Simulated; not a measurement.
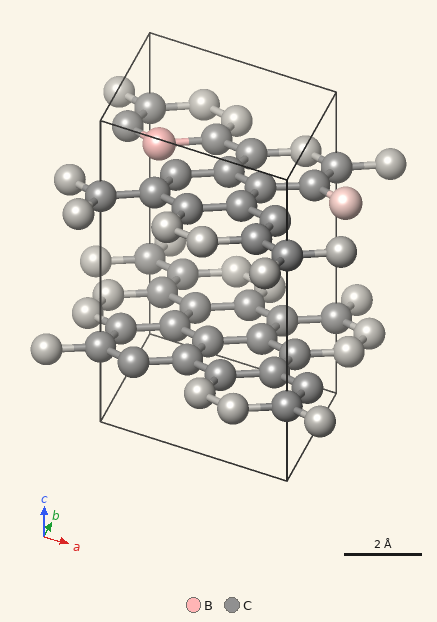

Figure 1. The input geometry (ball-and-stick view of the cell of the calculation, seen at an oblique angle; neighbours outside the cell are drawn fainter). An atom can appear more than once, as a periodic image. Near neighbours in the periodic cell (some may lie outside the picture): B has 2 C at 1.53 to 1.54 Å; C has 3 C at 1.40 to 1.46 Å; C has 2 C at 1.41 to 1.42 Å; C has 1 B at 1.53 to 1.54 Å and 2 C at 1.40 to 1.44 Å.

**Nudged elastic band, with input and output: BC26 (part 1 of 2)**

- system: BC26 (defect cell, 27 atoms in the cell)
- method: DFT PBE, scalar-relativistic, plane waves, PAW, no spin polarisation

The structure derives from a Materials Project entry. It belongs to a series of runs on one base structure; here: climbing-image band for the jump of B by 1.05 A.

Log:
```
Warning: neb: disabling space-group detection — the band's intermediate images generally break the endpoint symmetry, so no spatial operation reduces the k-mesh or symmetrises the density, except that a semilocal band can use its path's symmetry ahead of convergence; time reversal is kept, so that k and −k are solved as one point where they differ and the mesh holds both, and exact exchange and, on two spinor components, a DFT+U term hold to it where the run has them: on two components no moment then forms, and a state that bears one, which a typed moment (crystal.atoms[].spin; refused beside efield: under a hybrid functional) reaches, can lie lower, under hf by electronvolts; crystal.symmetry.detect: false (a key that needs symmetry detection or time reversal refuses this as the deck is read) with time_reversal: false beside it drops time reversal too
Engine: dft, x86_64-unknown-linux-gnu
Pseudopotentials: kind: paw
Pseudopotential: B, paw, valence charge 3, recommended cutoff 420 eV (normal), B.paw
Pseudopotential: C, paw, valence charge 4, recommended cutoff 420 eV (normal), C.paw
Functional definition: PBE
  parameter kappa = 0.804
  parameter beta = 0.06672455060314922
  exchange = pbe_x(kappa = kappa, mu = beta*pi^2/3)
  correlation = pbe_c(beta = beta)
parallel-image band execution: 2 concurrent image workers
NEB image 0
Crystal: 27 atoms, lattice volume = 312.214 Å³
Basis set: ecut = 420 eV, 6089 PW (Γ), exchange–correlation on 90×90×120 points (8 copies of the dense FFT grid, shifted against one another)
Bands: 81, of which v1, the nominal top of the filled ones, is band 54 counted from 1 (53 counted from 0)
Symmetry: 1 space group operations
k-points: 26 of 48 (time reversal used)
Non-local potential: B, projectors of the file, l = 0: 2, l = 1: 2, l = 2: 1
Non-local potential: C, projectors of the file, l = 0: 2, l = 1: 2, l = 2: 1
PAW form: soft (Blöchl's): semilocal exchange-correlation on the pseudo side does not see the compensation charge
PAW one-centre angular grid: B, 110 points (default); XC on 64 Gauss nodes
PAW one-centre angular grid: C, 110 points (default); XC on 64 Gauss nodes
Initial density: superposition of atomic densities (neutral atoms: chi_scale 0, normalization atom), corrected by the library's trained network
Initial wavefunctions: pseudopotential atomic-orbital guess
Functional: x = pbe(κ = 0.804, μ = 0.2195149727645171), c = pbe(β = 0.06672455060314922)
SCF iter   1: F=—  HF=-6674.030335 eV  |F-HF|=—  |Δ(HF+E_count)|=         —  Δρ=7.93e-3  dr2=2.54e-1  ethr=1.77e-3  ⟨swp⟩=11.0  Hψ=12648  notcnv=0  defer=233
preconditioner: auto → LDOS  [metal: Δε(μ)=0.111 eV  Ē_g=14.513 eV  σ=0.100 eV  W_gap=0.45  n_scr=60 (ndim 8)  ℏωp=21.7 eV  f_vac=0.216  D(μ)=6.02/eV (n_scr^D=34)  β→1.0]
SCF iter   2: F=—  HF=-6674.017006 eV  |F-HF|=—  |Δ(HF+E_count)|=   1.33e-2  Δρ=3.29e-3  dr2=4.56e-2  ethr=2.37e-4  ⟨swp⟩=2.3  Hψ=3574  notcnv=0  defer=459
SCF iter   3: F=—  HF=-6674.011037 eV  |F-HF|=—  |Δ(HF+E_count)|=   5.97e-3  Δρ=1.81e-3  dr2=1.97e-2  ethr=4.26e-5  ⟨swp⟩=2.0  Hψ=2816  notcnv=0  defer=459
SCF iter   4: F=—  HF=-6674.011206 eV  |F-HF|=—  |Δ(HF+E_count)|=   1.69e-4  Δρ=1.57e-3  dr2=1.77e-2  ethr=1.84e-5  ⟨swp⟩=2.8  Hψ=2877  notcnv=0  defer=459
SCF iter   5: F=—  HF=-6674.007415 eV  |F-HF|=—  |Δ(HF+E_count)|=   3.79e-3  Δρ=5.74e-4  dr2=1.91e-3  ethr=1.66e-5  ⟨swp⟩=2.0  Hψ=2589  notcnv=0  defer=452
SCF iter   6: F=—  HF=-6674.007174 eV  |F-HF|=—  |Δ(HF+E_count)|=   2.41e-4  Δρ=2.39e-4  dr2=2.73e-4  ethr=1.79e-6  ⟨swp⟩=2.0  Hψ=2501  notcnv=0  defer=446
SCF iter   7: F=—  HF=-6674.007161 eV  |F-HF|=—  |Δ(HF+E_count)|=   1.32e-5  Δρ=1.61e-4  dr2=1.29e-4  ethr=2.55e-7  ⟨swp⟩=2.0  Hψ=2748  notcnv=0  defer=446
SCF iter   8: F=—  HF=-6674.007152 eV  |F-HF|=—  |Δ(HF+E_count)|=   9.07e-6  Δρ=1.17e-4  dr2=6.65e-5  ethr=1.21e-7  ⟨swp⟩=2.0  Hψ=2448  notcnv=0  defer=446
SCF iter   9: F=—  HF=-6674.007101 eV  |F-HF|=—  |Δ(HF+E_count)|=   5.09e-5  Δρ=8.59e-5  dr2=3.50e-5  ethr=6.22e-8  ⟨swp⟩=2.0  Hψ=2647  notcnv=0  defer=405
SCF iter  10: F=—  HF=-6674.007096 eV  |F-HF|=—  |Δ(HF+E_count)|=   4.83e-6  Δρ=5.02e-5  dr2=1.07e-5  ethr=3.27e-8  ⟨swp⟩=2.0  Hψ=2461  notcnv=0  defer=405
SCF iter  11: F=—  HF=-6674.007095 eV  |F-HF|=—  |Δ(HF+E_count)|=   8.85e-7  Δρ=1.52e-5  dr2=8.41e-7  ethr=1.00e-8  ⟨swp⟩=2.5  Hψ=2503  notcnv=0  defer=405
SCF iter  12: F=—  HF=-6674.007095 eV  |F-HF|=—  |Δ(HF+E_count)|=   1.45e-7  Δρ=7.87e-6  dr2=3.41e-7  ethr=7.86e-10  ⟨swp⟩=2.0  Hψ=2674  notcnv=0  defer=405
SCF iter  13: F=-6674.007095 eV  HF=-6674.007095 eV  |F-HF|=1.82e-8  |Δ(HF+E_count)|=   5.26e-8  Δρ=3.52e-6  dr2=4.69e-8  ethr=9.35e-11  ⟨swp⟩=3.0  Hψ=7413  notcnv=0
SCF 1 converged in 13 iterations: F = -6674.007095 eV  dr2 = 4.69e-8
  greatest PAW one-centre occupation: 0.679 electrons in one spin orbital (limit 2), on the C atom at site 4 (counted from 0), in its partial waves of l = 0
NSCF: frozen V_eff on 26 k-points
NEB image 6
SCF iter   1: F=—  HF=-6674.027310 eV  |F-HF|=—  |Δ(HF+E_count)|=         —  Δρ=7.96e-3  dr2=2.53e-1  ethr=1.77e-3  ⟨swp⟩=11.2  Hψ=12497  notcnv=0  defer=236
preconditioner: auto → LDOS  [metal: Δε(μ)=0.111 eV  Ē_g=14.513 eV  σ=0.100 eV  W_gap=0.45  n_scr=60 (ndim 8)  ℏωp=21.7 eV  f_vac=0.216  D(μ)=6.03/eV (n_scr^D=34)  β→1.0]
SCF iter   2: F=—  HF=-6674.014485 eV  |F-HF|=—  |Δ(HF+E_count)|=   1.28e-2  Δρ=3.31e-3  dr2=4.58e-2  ethr=2.36e-4  ⟨swp⟩=2.4  Hψ=3603  notcnv=0  defer=474
SCF iter   3: F=—  HF=-6674.008653 eV  |F-HF|=—  |Δ(HF+E_count)|=   5.83e-3  Δρ=1.87e-3  dr2=2.20e-2  ethr=4.28e-5  ⟨swp⟩=2.0  Hψ=2860  notcnv=0  defer=474
SCF iter   4: F=—  HF=-6674.008069 eV  |F-HF|=—  |Δ(HF+E_count)|=   5.85e-4  Δρ=1.55e-3  dr2=1.68e-2  ethr=2.06e-5  ⟨swp⟩=2.3  Hψ=2836  notcnv=0  defer=474
SCF iter   5: F=—  HF=-6674.004953 eV  |F-HF|=—  |Δ(HF+E_count)|=   3.12e-3  Δρ=7.48e-4  dr2=3.56e-3  ethr=1.57e-5  ⟨swp⟩=2.0  Hψ=2415  notcnv=0  defer=467
SCF iter   6: F=—  HF=-6674.004342 eV  |F-HF|=—  |Δ(HF+E_count)|=   6.11e-4  Δρ=2.74e-4  dr2=4.04e-4  ethr=3.33e-6  ⟨swp⟩=2.0  Hψ=2447  notcnv=0  defer=467
SCF iter   7: F=—  HF=-6674.004307 eV  |F-HF|=—  |Δ(HF+E_count)|=   3.55e-5  Δρ=1.63e-4  dr2=1.42e-4  ethr=3.78e-7  ⟨swp⟩=2.0  Hψ=2728  notcnv=0  defer=465
SCF iter   8: F=—  HF=-6674.004308 eV  |F-HF|=—  |Δ(HF+E_count)|=   1.59e-6  Δρ=1.16e-4  dr2=6.48e-5  ethr=1.32e-7  ⟨swp⟩=2.0  Hψ=2488  notcnv=0  defer=465
SCF iter   9: F=—  HF=-6674.004241 eV  |F-HF|=—  |Δ(HF+E_count)|=   6.73e-5  Δρ=8.08e-5  dr2=3.03e-5  ethr=6.06e-8  ⟨swp⟩=2.0  Hψ=2651  notcnv=0  defer=405
SCF iter  10: F=—  HF=-6674.004237 eV  |F-HF|=—  |Δ(HF+E_count)|=   3.65e-6  Δρ=5.04e-5  dr2=1.08e-5  ethr=2.83e-8  ⟨swp⟩=2.0  Hψ=2648  notcnv=0  defer=405
SCF iter  11: F=—  HF=-6674.004236 eV  |F-HF|=—  |Δ(HF+E_count)|=   1.19e-6  Δρ=1.65e-5  dr2=1.08e-6  ethr=1.01e-8  ⟨swp⟩=2.3  Hψ=2702  notcnv=0  defer=405
SCF iter  12: F=—  HF=-6674.004236 eV  |F-HF|=—  |Δ(HF+E_count)|=   1.11e-7  Δρ=8.02e-6  dr2=3.88e-7  ethr=1.01e-9  ⟨swp⟩=2.0  Hψ=2663  notcnv=0  defer=405
SCF iter  13: F=-6674.004236 eV  HF=-6674.004236 eV  |F-HF|=3.93e-8  |Δ(HF+E_count)|=   5.65e-8  Δρ=3.82e-6  dr2=6.72e-8  ethr=9.35e-11  ⟨swp⟩=3.0  Hψ=7452  notcnv=0
SCF 2 converged in 13 iterations: F = -6674.004236 eV  dr2 = 6.72e-8
[... from here on the iterations of each SCF are left out, up to the last one ...]
NSCF: frozen V_eff on 26 k-points
NEB end point (image 0): max|allowed force component| = 1.127e-2 eV/Å (the criterion of neb.relax_end_points is 1.000e-2)
NEB end point (image 6): max|allowed force component| = 1.228e-2 eV/Å (the criterion of neb.relax_end_points is 1.000e-2)
NEB image 1
preconditioner: auto → LDOS  [metal: Δε(μ)=0.086 eV  Ē_g=14.498 eV  σ=0.100 eV  W_gap=0.43  n_scr=60 (ndim 8)  ℏωp=21.7 eV  f_vac=0.215  D(μ)=5.20/eV (n_scr^D=22)  β→1.0]
SCF 3 converged in 13 iterations: F = -6673.876609 eV  dr2 = 5.56e-8
NEB image 2
preconditioner: auto → LDOS  [insulator: Δε(μ)=0.100 eV  Ē_g=14.463 eV  σ=0.100 eV  W_gap=0.52  n_scr=60 (ndim 8)  ℏωp=21.7 eV  f_vac=0.216  D(μ)=4.68/eV (n_scr^D=22)  ε∞_Penn≈3.3  β→1.0]
SCF 4 converged in 14 iterations: F = -6673.643940 eV  dr2 = 2.85e-8
NEB image 3
preconditioner: auto → LDOS  [metal: Δε(μ)=0.093 eV  Ē_g=14.456 eV  σ=0.100 eV  W_gap=0.49  n_scr=60 (ndim 8)  ℏωp=21.7 eV  f_vac=0.216  D(μ)=4.56/eV (n_scr^D=22)  β→1.0]
SCF 5 converged in 13 iterations: F = -6673.533417 eV  dr2 = 1.64e-8
NEB image 4
preconditioner: auto → LDOS  [insulator: Δε(μ)=0.100 eV  Ē_g=14.463 eV  σ=0.100 eV  W_gap=0.52  n_scr=60 (ndim 8)  ℏωp=21.7 eV  f_vac=0.216  D(μ)=4.67/eV (n_scr^D=22)  ε∞_Penn≈3.3  β→1.0]
SCF 6 converged in 13 iterations: F = -6673.642360 eV  dr2 = 9.41e-8
NEB image 5
preconditioner: auto → LDOS  [metal: Δε(μ)=0.086 eV  Ē_g=14.491 eV  σ=0.100 eV  W_gap=0.44  n_scr=60 (ndim 8)  ℏωp=21.7 eV  f_vac=0.216  D(μ)=5.19/eV (n_scr^D=22)  β→1.0]
SCF 7 converged in 13 iterations: F = -6673.874049 eV  dr2 = 7.10e-8
NEB iter   1: max|band force component| = 1.599e0 eV/Å  barrier→ = 0.4737 eV  barrier← = 0.4708 eV  Δτ_max = 0.0363 Å  (92 SCF iters)
NEB image 1
Initial density: handed on by an earlier stage of this run
Initial wavefunctions: those handed on with the density
preconditioner: auto → LDOS  [metal: Δε(μ)=0.081 eV  Ē_g=14.428 eV  σ=0.100 eV  W_gap=0.42  n_scr=60 (ndim 8)  ℏωp=21.7 eV  f_vac=0.222  D(μ)=5.53/eV (n_scr^D=22)  β→1.0]
SCF 8 converged in 12 iterations: F = -6673.936285 eV  dr2 = 2.57e-8
NEB image 2
preconditioner: auto → LDOS  [metal: Δε(μ)=0.057 eV  Ē_g=14.402 eV  σ=0.100 eV  W_gap=0.31  n_scr=60 (ndim 8)  ℏωp=21.7 eV  f_vac=0.222  D(μ)=5.48/eV (n_scr^D=22)  β→1.0]
SCF 9 converged in 12 iterations: F = -6673.766660 eV  dr2 = 3.33e-8
NEB image 3
preconditioner: auto → LDOS  [metal: Δε(μ)=0.051 eV  Ē_g=14.391 eV  σ=0.100 eV  W_gap=0.28  n_scr=60 (ndim 8)  ℏωp=21.7 eV  f_vac=0.222  D(μ)=5.35/eV (n_scr^D=22)  β→1.0]
SCF 10 converged in 11 iterations: F = -6673.668650 eV  dr2 = 3.70e-8
NEB image 4
preconditioner: auto → LDOS  [metal: Δε(μ)=0.060 eV  Ē_g=14.401 eV  σ=0.100 eV  W_gap=0.33  n_scr=60 (ndim 8)  ℏωp=21.7 eV  f_vac=0.222  D(μ)=5.47/eV (n_scr^D=22)  β→1.0]
SCF 11 converged in 12 iterations: F = -6673.764852 eV  dr2 = 3.06e-8
NEB image 5
preconditioner: auto → LDOS  [metal: Δε(μ)=0.081 eV  Ē_g=14.428 eV  σ=0.100 eV  W_gap=0.42  n_scr=60 (ndim 8)  ℏωp=21.7 eV  f_vac=0.222  D(μ)=5.50/eV (n_scr^D=22)  β→1.0]
SCF 12 converged in 12 iterations: F = -6673.933628 eV  dr2 = 2.25e-8
NEB iter   2: max|band force component| = 7.688e-1 eV/Å  barrier→ = 0.3384 eV  barrier← = 0.3356 eV  Δτ_max = 0.0400 Å  (59 SCF iters)
[... from here on the SCF iterations and repeated set-up lines of each step are left out, up to the last step ...]
NEB image 1
SCF 13 converged in 12 iterations: F = -6673.979823 eV  dr2 = 4.31e-8
NEB image 2
SCF 14 converged in 12 iterations: F = -6673.821647 eV  dr2 = 2.24e-8
NEB image 3
SCF 15 converged in 10 iterations: F = -6673.708631 eV  dr2 = 4.92e-8
NEB image 4
SCF 16 converged in 12 iterations: F = -6673.819443 eV  dr2 = 2.21e-8
NEB image 5
SCF 17 converged in 12 iterations: F = -6673.977035 eV  dr2 = 4.03e-8
NEB iter   3: max|band force component| = 2.383e-1 eV/Å  barrier→ = 0.2985 eV  barrier← = 0.2956 eV  CI = image 3  Δτ_max = 0.0079 Å  (58 SCF iters)
NEB image 1
SCF 18 converged in 10 iterations: F = -6673.982455 eV  dr2 = 6.84e-8
NEB image 2
SCF 19 converged in 9 iterations: F = -6673.821992 eV  dr2 = 2.35e-8
NEB image 3
SCF 20 converged in 7 iterations: F = -6673.709390 eV  dr2 = 9.58e-8
NEB image 4
SCF 21 converged in 7 iterations: F = -6673.820646 eV  dr2 = 4.30e-8
NEB image 5
SCF 22 converged in 10 iterations: F = -6673.979715 eV  dr2 = 6.27e-8
NEB iter   4: max|band force component| = 1.351e-1 eV/Å  barrier→ = 0.2977 eV  barrier← = 0.2948 eV  CI = image 3  Δτ_max = 0.0083 Å  (43 SCF iters)
NEB image 1
SCF 23 converged in 9 iterations: F = -6673.983437 eV  dr2 = 7.68e-8
NEB image 2
SCF 24 converged in 7 iterations: F = -6673.822605 eV  dr2 = 4.59e-8
NEB image 3
SCF 25 converged in 7 iterations: F = -6673.709442 eV  dr2 = 3.34e-8
NEB image 4
SCF 26 converged in 8 iterations: F = -6673.820588 eV  dr2 = 5.48e-8
NEB image 5
SCF 27 converged in 9 iterations: F = -6673.979911 eV  dr2 = 2.71e-8
NEB iter   5: max|band force component| = 7.451e-2 eV/Å  barrier→ = 0.2977 eV  barrier← = 0.2948 eV  CI = image 3  Δτ_max = 0.0035 Å  (40 SCF iters)
NEB image 1
preconditioner: auto → LDOS  [metal: Δε(μ)=0.079 eV  Ē_g=14.435 eV  σ=0.100 eV  W_gap=0.39  n_scr=60 (ndim 8)  ℏωp=21.7 eV  f_vac=0.222  D(μ)=5.41/eV (n_scr^D=22)  β→1.0]
SCF 28 converged in 9 iterations: F = -6673.984227 eV  dr2 = 3.86e-8
NEB image 2
preconditioner: auto → LDOS  [metal: Δε(μ)=0.068 eV  Ē_g=14.402 eV  σ=0.100 eV  W_gap=0.37  n_scr=60 (ndim 8)  ℏωp=21.7 eV  f_vac=0.221  D(μ)=5.41/eV (n_scr^D=22)  β→1.0]
SCF 29 converged in 6 iterations: F = -6673.823178 eV  dr2 = 9.99e-8
NEB image 3
preconditioner: auto → LDOS  [metal: Δε(μ)=0.066 eV  Ē_g=14.391 eV  σ=0.100 eV  W_gap=0.36  n_scr=60 (ndim 8)  ℏωp=21.7 eV  f_vac=0.222  D(μ)=5.10/eV (n_scr^D=22)  β→1.0]
SCF 30 converged in 6 iterations: F = -6673.709448 eV  dr2 = 7.76e-8
NEB image 4
SCF 31 converged in 7 iterations: F = -6673.820670 eV  dr2 = 2.92e-8
NEB image 5
iter 1 solved again at ethr=2.99e-7 eV; its pass at ethr=3.10e-3 eV (dr2=3.20e-4 eV) is discarded
SCF iter   1: F=—  HF=-6673.980269 eV  |F-HF|=—  |Δ(HF+E_count)|=         —  Δρ=4.19e-4  dr2=3.11e-4  ethr=2.99e-7  ⟨swp⟩=2.0  Hψ=6721  notcnv=0
preconditioner: auto → LDOS  [metal: Δε(μ)=0.082 eV  Ē_g=14.434 eV  σ=0.100 eV  W_gap=0.40  n_scr=60 (ndim 8)  ℏωp=21.7 eV  f_vac=0.222  D(μ)=5.38/eV (n_scr^D=22)  β→1.0]
SCF iter   2: F=—  HF=-6673.980199 eV  |F-HF|=—  |Δ(HF+E_count)|=   7.07e-5  Δρ=8.67e-5  dr2=1.85e-5  ethr=2.91e-7  ⟨swp⟩=2.0  Hψ=3124  notcnv=0
SCF iter   3: F=—  HF=-6673.980143 eV  |F-HF|=—  |Δ(HF+E_count)|=   5.52e-5  Δρ=3.03e-5  dr2=3.90e-6  ethr=1.73e-8  ⟨swp⟩=2.0  Hψ=3396  notcnv=0
SCF iter   4: F=—  HF=-6673.980143 eV  |F-HF|=—  |Δ(HF+E_count)|=   5.34e-7  Δρ=1.60e-5  dr2=1.44e-6  ethr=3.64e-9  ⟨swp⟩=2.0  Hψ=3157  notcnv=0
SCF iter   5: F=—  HF=-6673.980143 eV  |F-HF|=—  |Δ(HF+E_count)|=   8.37e-8  Δρ=1.25e-5  dr2=9.60e-7  ethr=1.35e-9  ⟨swp⟩=2.0  Hψ=3081  notcnv=0
SCF iter   6: F=—  HF=-6673.980143 eV  |F-HF|=—  |Δ(HF+E_count)|=   1.36e-7  Δρ=8.39e-6  dr2=3.66e-7  ethr=8.97e-10  ⟨swp⟩=2.0  Hψ=2623  notcnv=0
SCF iter   7: F=—  HF=-6673.980143 eV  |F-HF|=—  |Δ(HF+E_count)|=   3.82e-8  Δρ=5.41e-6  dr2=1.46e-7  ethr=3.42e-10  ⟨swp⟩=1.0  Hψ=2106  notcnv=0
SCF iter   8: F=-6673.980143 eV  HF=-6673.980143 eV  |F-HF|=5.68e-8  |Δ(HF+E_count)|=   1.22e-8  Δρ=3.51e-6  dr2=6.71e-8  ethr=9.35e-11  ⟨swp⟩=4.0  Hψ=6052  notcnv=0
SCF 32 converged in 8 iterations: F = -6673.980143 eV  dr2 = 6.71e-8
NEB image 1
NSCF: frozen V_eff on 26 k-points
NEB image 2
NSCF: frozen V_eff on 26 k-points
NEB image 4
NSCF: frozen V_eff on 26 k-points
NEB image 5
NSCF: frozen V_eff on 26 k-points
NEB image 3
NSCF: frozen V_eff on 26 k-points
the search or the solves at the SCF's close seem to have found levels that the self-consistency loop had missed (the run counts 1). By its estimate they hold under 1e-12 electrons; where the run keeps them, the occupations were computed again with them
NEB iter   6: max|band force component| = 1.222e-2 eV/Å  barrier→ = 0.2976 eV  barrier← = 0.2948 eV  CI = image 3  Δτ_max = 0.0000 Å  (36 SCF iters)
```

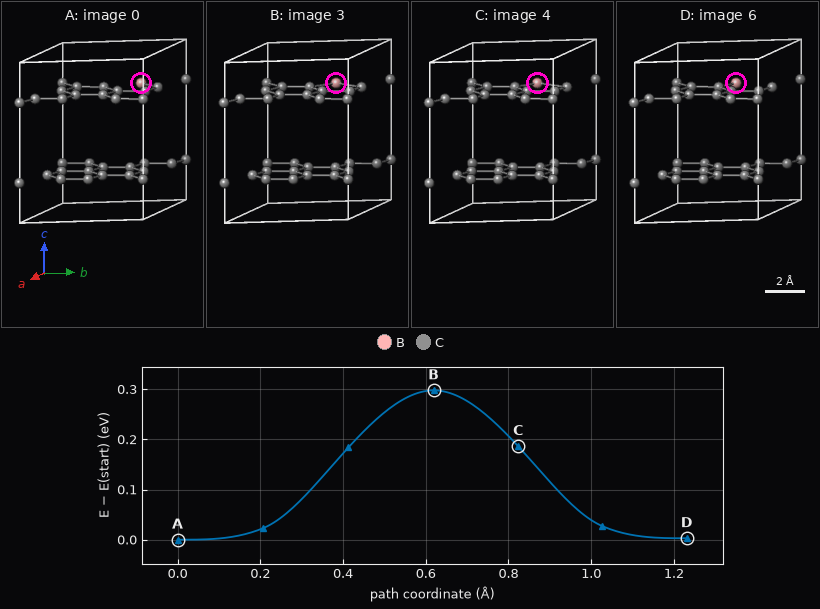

Figure 2. Images of the last band (counted from 0; ball-and-stick, simulation cell, seen slightly off an axis), with the moving atom and its periodic copies ringed, above the energy along the path; the line is a cubic interpolation that uses the forces. The highest image is number 3, 0.298 eV above the start and 0.295 eV above the end (the climbing image); the end lies 0.003 eV above the start. The path is 1.23 Å long, and B1 moves most (1.05 Å). The band converged in 6 iterations.

```
SCF converged after 6 iterations
Free energy (F): -6673.709448 eV
Harris-Foulkes:  -6673.709448 eV  (|F-HF|=6.61e-8)
Internal energy: -6673.683932 eV  (E = F + TS)
E sigma→0 (E₀):  -6673.696690 eV
Entropy (-TS):   -0.025516 eV (-0.945 meV/atom)
Fermi energy:    3.888475 eV
--- Per-component energies (eV) ---
  E_band       = -484.823179
  E_kinetic    = 2379.002103
  E_local      = -5868.644059  (includes V_loc(G=0)·N_el)
  E_nonlocal   = 717.686772
  E_hartree    = 2016.196228
  E_xc         = -1269.747675
  E_vxc        = -1569.490876  (∫ρ·V_xc dr)
  E_paw        = -2658.413441  (= ΣΔE_a)
  E_vpaw       = -175.769880  (= ΣTr[D̂ρ^β])
  E_aug_tail   = 0.000193  (compensation charges beyond the density's cutoff)
  E_ewald      = -1989.764053
  E_smearing   = -0.025516  (= −TS)
  E_closure    = -0.000000  (closes the sum)
  Σ components = -6673.709448   (vs F -6673.709448, Δ=0.00e0)
--- Forces (eV/Å), atoms counted from 1 ---
  atom   1  B     -0.00001918    -0.00008531    -0.00001619
  atom   2  C     -0.00134539     0.00009091    -0.00001630
  atom   3  C      0.00063525    -0.00031939    -0.00001741
  atom   4  C     -0.00039891     0.00092191    -0.00001594
  atom   5  C      0.00196405     0.00024640    -0.00001589
  atom   6  C     -0.00163624     0.00233725    -0.00001608
  atom   7  C     -0.00158217     0.00090734    -0.00001635
  atom   8  C      0.00017880     0.00002583     0.00005485
  atom   9  C      0.00010836     0.00003693     0.00005982
  atom  10  C      0.00018324     0.00003561     0.00005768
  atom  11  C      0.00009039     0.00003832     0.00006001
  atom  12  C     -0.00000383    -0.00001191     0.00005938
  atom  13  C      0.00012276    -0.00008246     0.00006077
  atom  14  C      0.00009422     0.00003644     0.00005767
  atom  15  C     -0.00227057    -0.00027717    -0.00001580
  atom  16  C      0.00015941    -0.00088347    -0.00001591
  atom  17  C     -0.00090627     0.00024669    -0.00001695
  atom  18  C      0.00105462    -0.00020434    -0.00001586
  atom  19  C      0.00120125    -0.00078103    -0.00001612
  atom  20  C      0.00141162    -0.00235768    -0.00001605
  atom  21  C      0.00005547     0.00014252     0.00005540
  atom  22  C      0.00015367     0.00011084     0.00006065
  atom  23  C      0.00009295     0.00004723     0.00006038
  atom  24  C      0.00020782    -0.00005845     0.00005790
  atom  25  C      0.00006572    -0.00005104     0.00005550
  atom  26  C     -0.00000587    -0.00010902     0.00006053
  atom  27  C      0.00024714    -0.00000519     0.00005816
  max |Σ_I F_I| component: 6.08e-4 eV/Å
--- Band table (eV; the first three rows and the last of 26) ---
```

Cost: a run of the PBE path search behind this (27 atoms in its input) took 7.3 min (wall time) on 4 threads of Intel Xeon Platinum 8375C (Ice Lake), with a peak memory of 2.7 GiB. Command: `dft run input.yaml --threads 4 --pin off --max-ram 10240MiB --backend cpu --events-out ev --progress --plain --runs-dir out`. The host was shared, and the program was a development build.
